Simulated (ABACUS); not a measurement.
# SiO2 (I-42d) in ABACUS: reference runs, part 2 of 2

ABACUS 3.10.1.

## Step 3: Single point, PBE (atoms moved at random, drawn with an rms of 0.05 Å)

Contents of INPUT:

```
INPUT_PARAMETERS
suffix              SiO2
calculation         scf
basis_type          pw
pseudo_dir          ./
symmetry            1
dft_functional      pbe
ecutwfc             84
pseudo_rcut         10
nspin               1
nbands              20
ks_solver           dav
smearing_method     fd
smearing_sigma      0.00367493
scf_thr             1e-08
scf_nmax            100
mixing_type         broyden
mixing_beta         0.7
cal_force           1
cal_stress          1
out_chg             1
out_pot             2
out_elf             1
```

Contents of STRU:

```
ATOMIC_SPECIES
Si 28.0850 Si.upf
O 15.9990 O.upf

LATTICE_CONSTANT
1.8897261246

LATTICE_VECTORS
-2.4772904627 2.4772904627 3.6556712422
2.4772904627 -2.4772904627 3.6556712422
2.4772904627 2.4772904627 -3.6556712422

ATOMIC_POSITIONS
Direct

Si
0.0
2
0.7461770000 0.2499160000 0.5036380000 1 1 1
0.0052360000 -0.0048680000 0.0094390000 1 1 1

O
0.0
4
0.8746950000 0.0353630000 0.6569430000 1 1 1
0.7856630000 0.1332840000 0.1677080000 1 1 1
0.9672070000 0.6150540000 0.8369230000 1 1 1
0.3820670000 0.2242900000 0.3523730000 1 1 1
```

Contents of KPT:

```
K_POINTS
0
Gamma
8 8 8 0 0 0
```

Potentials or basis: PseudoDojo NC SR 0.4.1 PBE standard, plane waves.

Launch:

```sh
> OMP_NUM_THREADS=1 mpirun -np 4 abacus > log
```

running log:

```text
ABACUS v3.10.1

               Atomic-orbital Based Ab-initio Computation at UStc

 ------------------------------------------------------------------------------------

 READING GENERAL INFORMATION
                           global_out_dir = OUT.SiO2/
                           global_in_card = INPUT
                               pseudo_dir = ./
                              orbital_dir =
                                    DSIZE = 4
                                    GSIZE = 1

 READING UNITCELL INFORMATION
                                    ntype = 2
                  lattice constant (Bohr) = 1.88973
              lattice constant (Angstrom) = 1

 READING ATOM TYPE 1
                               atom label = Si
                      L=0, number of zeta = 1
                      L=1, number of zeta = 1
                      L=2, number of zeta = 1
             number of atom for this type = 2

 READING ATOM TYPE 2
                               atom label = O
                      L=0, number of zeta = 1
                      L=1, number of zeta = 1
                      L=2, number of zeta = 1
             number of atom for this type = 4

                        TOTAL ATOM NUMBER = 6
DIRECT COORDINATES
    atom                   x                   y                   z     mag                  vx                  vy                  vz
taud_Si1            0.7461770000        0.2499160000        0.5036380000  0.0000        0.0000000000        0.0000000000        0.0000000000
taud_Si2            0.0052360000        0.9951320000        0.0094390000  0.0000        0.0000000000        0.0000000000        0.0000000000
taud_O1            0.8746950000        0.0353630000        0.6569430000  0.0000        0.0000000000        0.0000000000        0.0000000000
taud_O2            0.7856630000        0.1332840000        0.1677080000  0.0000        0.0000000000        0.0000000000        0.0000000000
taud_O3            0.9672070000        0.6150540000        0.8369230000  0.0000        0.0000000000        0.0000000000        0.0000000000
taud_O4            0.3820670000        0.2242900000        0.3523730000  0.0000        0.0000000000        0.0000000000        0.0000000000

                          Volume (Bohr^3) = 605.588
                             Volume (A^3) = 89.7388

 Lattice vectors: (Cartesian coordinate: in unit of a_0)
             -2.47729            +2.47729            +3.65567
             +2.47729            -2.47729            +3.65567
             +2.47729            +2.47729            -3.65567
 Reciprocal vectors: (Cartesian coordinate: in unit of 2 pi/a_0)
                   +0           +0.201833           +0.136774
            +0.201833                  +0           +0.136774
            +0.201833           +0.201833                  +0
 The esolver type has been set to : ksdft_pw

                PAO radial cut off (Bohr) = 10

 Read in pseudopotential file is Si.upf
                     pseudopotential type = NC
          exchange-correlation functional = PBE
                 nonlocal core correction = 1
                        valence electrons = 4
                                     lmax = 2
                           number of zeta = 2
                     number of projectors = 6
                           L of projector = 0
[... 5 lines left out ...]
                PAO radial cut off (Bohr) = 10

 Read in pseudopotential file is O.upf
                     pseudopotential type = NC
          exchange-correlation functional = PBE
                 nonlocal core correction = 1
                        valence electrons = 6
                                     lmax = 2
                           number of zeta = 2
                     number of projectors = 5
                           L of projector = 0
                           L of projector = 0
                           L of projector = 1
                           L of projector = 1
                           L of projector = 2
     initial pseudo atomic orbital number = 24

 SETUP THE ELECTRONS NUMBER
            electron number of element Si = 4
      total electron number of element Si = 8
[... 117 lines left out ...]
[... 230 further k points ...]

                               nkstot now = 260
[... K-POINTS DIRECT COORDINATES: 260 rows ...]

           k-point number in this process = 260
       minimum distributed K point number = 260
[... stars of the k points ...]

[... K-POINTS CARTESIAN COORDINATES: 260 rows ...]

[... K-POINTS DIRECT COORDINATES: 260 rows ...]

 SETUP PLANE WAVES FOR WAVE FUNCTIONS
     energy cutoff for wavefunc (unit:Ry) = 84
              fft grid for wave functions = [ 60, 60, 60 ]
                    number of plane waves = 10947
                         number of sticks = 763

 PARALLEL PW FOR WAVE FUNCTIONS
     PROC   COLUMNS(POT)             PW
        1            190           2737
        2            191           2736
        3            191           2737
        4            191           2737
 --------------- sum -------------------
        4            763          10947

 SETUP NONLOCAL PSEUDOPOTENTIALS IN PLANE WAVE BASIS
 Si non-local projectors:
 projector 1 L=0
 projector 2 L=0
 projector 3 L=1
 projector 4 L=1
 projector 5 L=2
 projector 6 L=2
 O non-local projectors:
 projector 1 L=0
 projector 2 L=0
 projector 3 L=1
 projector 4 L=1
 projector 5 L=2
      TOTAL NUMBER OF NONLOCAL PROJECTORS = 88

 Init Non-Local PseudoPotential table :
 Init Non-Local-Pseudopotential done.

                                     npwx = 1992

 Make real space PAO into reciprocal space.
       max mesh points in Pseudopotential = 1001
     dq(describe PAO in reciprocal space) = 0.01
                                    max q = 1104

 number of pseudo atomic orbitals for Si is 2
WARNING: norm of atomic wavefunction # 2 of atomic type Si is 0.999847, renormalized

 number of pseudo atomic orbitals for O is 2

 -------------------------------------------
 SELF-CONSISTENT
 -------------------------------------------
                                 init_chg = atomic

 PW ALGORITHM --------------- ION=   1  ELEC=   1--------------------------------

 Density error is 1.49561105345
                          Error Threshold = 0.01
----------------------------------------------------------
     Energy           Rydberg                 eV
----------------------------------------------------------
 E_KohnSham     -149.2829465040      -2031.0986866833
 E_Harris       -137.3340830208      -1868.5260586874
 E_Fermi        0.1871032050         2.5456697016
----------------------------------------------------------
[... 87 lines left out ...]
 Density error is 7.33147590076e-09
                          Error Threshold = 3.07599774968e-10
----------------------------------------------------------
     Energy           Rydberg                 eV
----------------------------------------------------------
 E_KohnSham     -149.8014957449      -2038.1539110528
 E_KS(sigma->0) -149.8014957449      -2038.1539110528
 E_Harris       -149.8010843076      -2038.1483131614
 E_band         -13.9149237426       -189.3222501344
 E_one_elec     -97.1422963755       -1321.6887475119
 E_Hartree      64.1136438047        872.3108752857
 E_xc           -40.5080585305       -551.1404109322
 E_Ewald        -76.2647846435       -1037.6356278944
 E_entropy(-TS) 0.0000000000         0.0000000000
 E_descf        0.0000000000         0.0000000000
 E_exx          0.0000000000         0.0000000000
 E_Fermi        0.2942228173         4.0031067967
----------------------------------------------------------

 charge density convergence is achieved
 final etot is -2038.1539111 eV
 EFERMI = 4.0031067967 eV
The vacuum level is 2.0115178549 eV

 STATE ENERGY(eV) AND OCCUPATIONS    NSPIN == 1
 1/260 kpoint (Cartesian) = 0.0000 0.0000 0.0000 (1959 pws)
       1       -18.4276     0.00390625
       2       -16.5055     0.00390625
       3       -16.2846     0.00390625
       4       -16.0208     0.00390625
       5       -8.49374     0.00390625
       6       -4.84863     0.00390625
[... 122 lines left out ...]
      19        10.9172    6.88322e-63
      20        11.3872    5.69033e-67

[... levels at 254 further k points ...]

------------------------------------------------------------------------------------------
 TOTAL-FORCE (eV/Angstrom)
------------------------------------------------------------------------------------------
                       Si1        -1.2231088998         0.6156416285         0.5597597094
                       Si2         0.1836039957        -1.4722634631         0.7815060544
                        O1        -0.2760324249         2.1554265699        -1.6859193602
                        O2        -1.1305186474        -0.2138252804         0.4792131523
                        O3         1.9926529461         0.6765151587         1.3102414280
                        O4         0.4534030304        -1.7614946136        -1.4448009840
------------------------------------------------------------------------------------------

----------------------------------------------------------------
 TOTAL-STRESS (KBAR)
----------------------------------------------------------------
        60.1036700155        -9.2607088079        19.3090323356
        -9.2607088079        58.7935008167        30.5631434256
        19.3090323356        30.5631434256        57.1726135911
----------------------------------------------------------------
 TOTAL-PRESSURE: 58.689928 KBAR

 --------------------------------------------
 !FINAL_ETOT_IS -2038.1539110528185574 eV
 --------------------------------------------
```

What came out:

| Property | Result |
| --- | --- |
| Free energy | -2038.1539 eV |
| Pressure | 5.9 GPa |
| Largest force | 2.750 eV/Å |
| Band gap on the k mesh | 5.89 eV, direct |

Forces in eV/Å, atoms in the order of the input:
```
Si  -1.223  0.616  0.560
Si   0.184 -1.472  0.782
O   -0.276  2.155 -1.686
O   -1.131 -0.214  0.479
O    1.993  0.677  1.310
O    0.453 -1.761 -1.445
```

Levels at points of the mesh, in eV from the valence-band top:
| k point | band 13 | band 14 | band 15 | band 16 |
| --- | --- | --- | --- | --- |
| (0.00, 0.00, 0.00) | -1.65 | -0.68 | -0.04 | 0.00 |
| (0.50, 0.00, 0.00) | -1.73 | -0.78 | -0.40 | -0.11 |
| (0.00, 0.50, 0.00) | -1.73 | -0.83 | -0.45 | -0.11 |
| (0.50, 0.50, 0.00) | -1.22 | -0.93 | -0.56 | -0.23 |
| (0.00, 0.00, 0.50) | -1.17 | -0.92 | -0.44 | -0.32 |
| (0.50, 0.00, 0.50) | -1.46 | -0.93 | -0.62 | -0.17 |
| (0.00, 0.50, 0.50) | -1.38 | -0.95 | -0.67 | -0.22 |
| (0.50, 0.50, 0.50) | -1.56 | -1.38 | -0.39 | -0.36 |

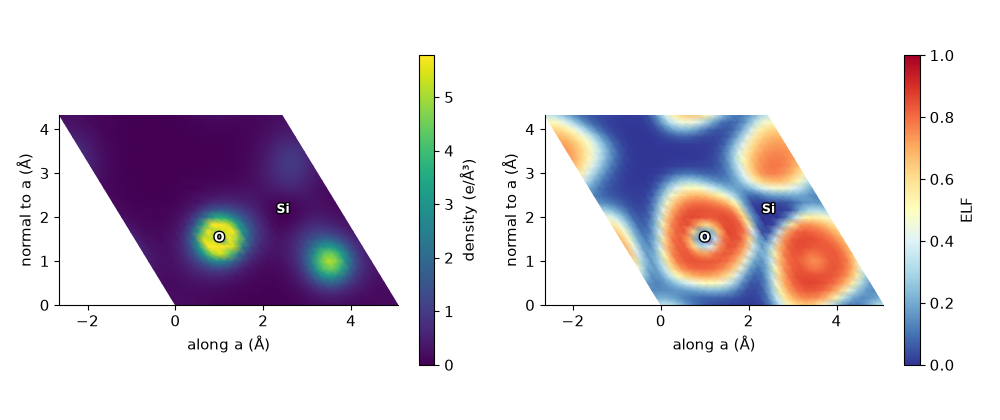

Density (left) and ELF (right) in the ac plane at y = 0.224 (fractional), which holds Si and O. Only atoms in the plane are labelled. Both are smooth pseudo-fields of the valence electrons: close to the nuclei they are not physical.

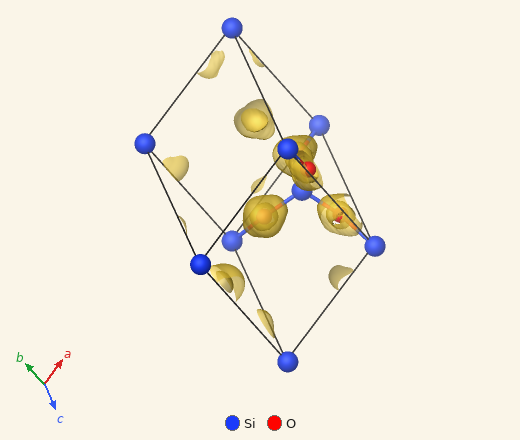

Surface of ELF = 0.82, just under the lower of the main maxima, in one cell; it is cut at the cell's faces.

The highest ELF values outside the cores: 0.88 in the shell around O, 0.6 Å from O.

Caveat: there are fewer bands than atomic start orbitals, so a level may be missed at k points of high symmetry.
